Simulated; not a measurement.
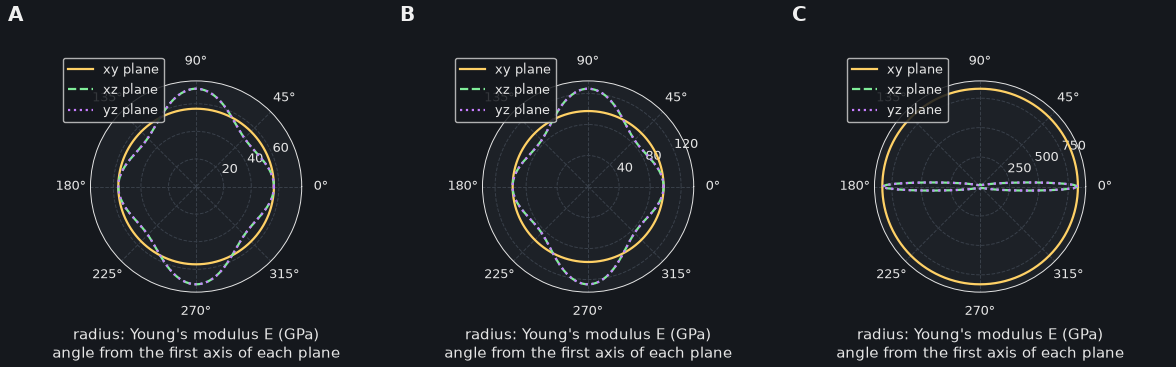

Each panel shows the Young's modulus as a function of direction in the xy, xz and yz planes for one of these solids: BN, P6_3/mmc (No. 194), 9.0 Å³/atom; CdS, P6_3mc (No. 186), 25.1 Å³/atom; ZnS, P6_3mc (No. 186), 19.6 Å³/atom.

How it was computed, with an electronic-structure code: plane-wave DFT, no spin polarisation; elastic constants in Voigt order on the axes of the given cell. Level: LDA.

**Match the panels to the solids.**

A is CdS (E along x, y, z: 56.4, 56.4, 70.9 GPa); B is ZnS (E along x, y, z: 97.4, 97.4, 126 GPa); C is BN (E along x, y, z: 830, 830, 18 GPa).

For CdS, limits of the calculation: cell stressed by over 3 GPa.

For ZnS, limits of the calculation: cell stressed by over 3 GPa.

Cost: 3 timed runs behind this (LDA elastic-constant; inputs of 4 atoms) needed 19 s to 4.2 min of wall time each, on 2 threads of Intel Xeon at 2.5 GHz (Skylake/Cascade Lake). The hosts were shared, so the times are rough. The program was a development build.
